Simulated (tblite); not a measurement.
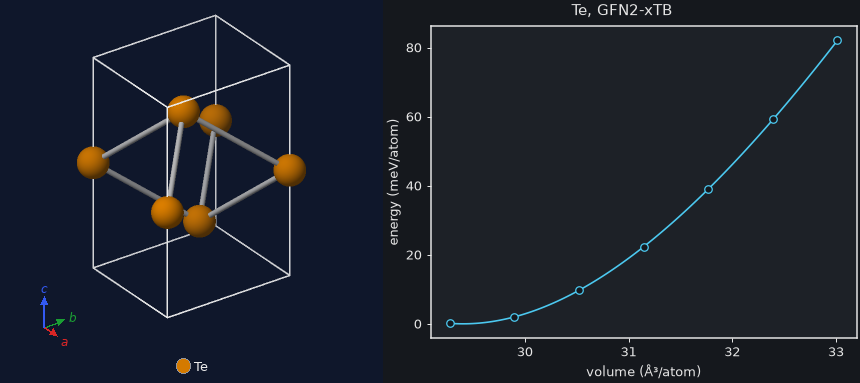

Computed with tblite 0.8.0: tight-binding or semiempirical theory, no spin polarisation; energies at scaled volumes of the given cell, shape and fractions fixed, counted from the fit's minimum, third-order Birch-Murnaghan fit. Level: GFN2-xTB.

k mesh 1×1×1; occupations Fermi–Dirac; smearing width 0.05 eV; potentials the method's own minimal valence basis; program settings supercell 4,4,4.

Cell as given: a = 3.154 Å, b = 3.154 Å, c = 3.154 Å, α = 93.95°, β = 93.95°, γ = 93.95°; 1 atom.

Figure. Energy against volume for Te, space group R-3m (No. 166). The conventional cell is drawn beside the plot.

A third-order Birch–Murnaghan fit gives V0 = 29.40 Å³/atom, B0 = 80.7 GPa. The energy rises from 0.18 meV/atom at volume 29.28 Å³/atom to 82.06 meV/atom at 33.02 Å³/atom.

Limits of the calculation: gamma point supercell; periodic multipoles; the atomic fractions, and in a volume scan the shape, are frozen while scaling, which makes layered, chain and framework solids too stiff.

Cost: 8 timed runs behind this needed 4.2 to 30 s of wall time each (median 4.3 s), on one thread of Arm Neoverse V1. The hosts were shared, so the times are rough.
